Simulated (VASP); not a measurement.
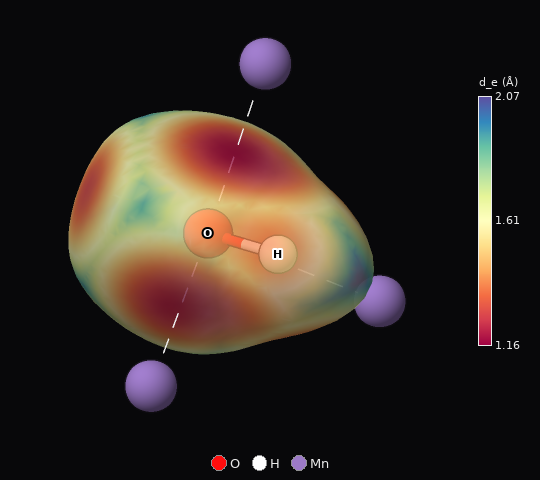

Hirshfeld surface computed for one HO unit (covalently bonded non-metal atoms) in MnH2O2 (P3m1, No. 156), coloured by d_e. Dashed lines lead to the closest neighbours outside.

The surface is where the fragment's share of the procrystal density (the sum of the densities of spherically averaged neutral Hartree-Fock atoms) equals one half. d_i and d_e are the distances from the surface to the nearest nucleus inside and outside. X–H bonds are as in the structure, not normalised.

The cell is taken from a cell listed in the Materials Project, as set up for an electronic-structure calculation.

```xyz
5
Lattice="3.6068 0.0000 0.0000 -1.8034 3.1235 0.0000 0.0000 0.0000 4.4675" Properties=species:S:1:pos:R:3 pbc="T T T"
Mn    0.0000    2.0824    4.3659
O     1.8034    1.0412    0.9245
O     0.0000    0.0000    3.5552
H     1.8034    1.0412    1.9008
H     0.0000    0.0000    0.0761
```

> What is the shortest distance from the fragment to an atom outside it?

H–Mn, 2.09 Å.

> How is the surface shared among contacts (nearest atom inside ··· nearest atom outside)?

O···H 37 %, O···Mn 27 %, H···O 18 %, H···Mn 17 %, O···O 1.3 %. The surface faces 9 neighbours with more than 2 % of its area each: 3 Mn + 3 H + 3 O.

> Give the size and shape of the surface.

It encloses about 10.7 Å³, has an area of about 25 Å² and a globularity of 0.95 (1 for a sphere).

Run time: the PBE single point behind this (5 atoms in its input) needed 73 s (wall time) on one MPI rank of Intel Xeon 6975P-C (Granite Rapids). Command: `mpirun -np 1 vasp_std > vasp.out`. The host was shared, so the time is rough.
